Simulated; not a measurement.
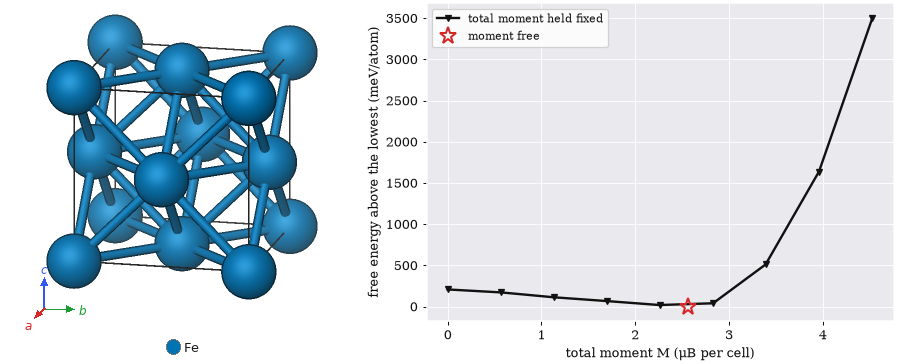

Beside the plot: the structure in its conventional cell.

Fixed-spin-moment scan.
- system: Fe (Fm-3m, 1 atom in the cell)
- method: DFT, PBE, PAW, plane waves, scalar-relativistic; cutoff 420 eV, 12×12×12 k-mesh, Fermi–Dirac smearing of 0.1 eV, collinear spins

What does the curve say about the magnetic state?

Among the held moments the energy is lowest at M = 2.3 μB. The best free run ends at M = 2.6 μB, at or below every held value. Antiparallel orders weren't tried, and these are the states found from these starts; lower ones may exist.

How far does the point at M = 0 lie above the minimum?

About 210 meV/atom. That run is non-magnetic, so this is the energy of forming the moments.

Cost: 11 timed runs behind this took 0.59 to 2.5 s of wall time each (median 1 s), on 2 threads (processor not recorded). The program was a development build.
